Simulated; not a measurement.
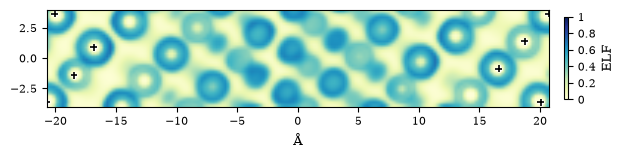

The ELF on a plane through atoms (crosses mark nuclei in the plane).

Method: DFT, PBEsol, plane waves, PAW.

Candidates:
A. CsCu$_{2}$Cl$_{3}$, a = 3.84 Å, b = 3.84 Å, c = 9.87 Å, α = 90.00°, β = 90.00°, γ = 120.00°. Space group P-3m1; a structure from a database of computed crystals, not necessarily the ambient phase; started from the CaSm2S3-164 prototype, which need not be the ambient phase; computed without spin polarisation.
B. GeSb$_{2}$Te$_{4}$, a = 4.23 Å, b = 4.23 Å, c = 40.52 Å, α = 90.00°, β = 90.00°, γ = 120.00°. Space group R3m; a structure from a database of computed crystals, not necessarily the ambient phase; started from the database structure prototype, which need not be the ambient phase.

Which system is this?

Answer. Candidate B: GeSb$_{2}$Te$_{4}$ on the (111) plane of the conventional cell, which holds Ge, Sb and Te. Ge–Te (2.82 Å): the ELF peaks at about 0.70 in the valence shell of Te, 1.3 Å from its nucleus, and is about 0.65 at the midpoint. Sb–Te (3.00 Å): the ELF peaks at about 0.65 in the valence shell of Te, 1.3 Å from its nucleus, and is about 0.60 at the midpoint.

Of two timed runs behind this (PBEsol relaxation; inputs of 6 to 7 atoms), the shorter took 27 s of wall time and the longer 94 s, on 2 to 4 threads of Arm Neoverse V1 or Arm Neoverse V2. The hosts were shared, so the times are rough. The program was a development build.
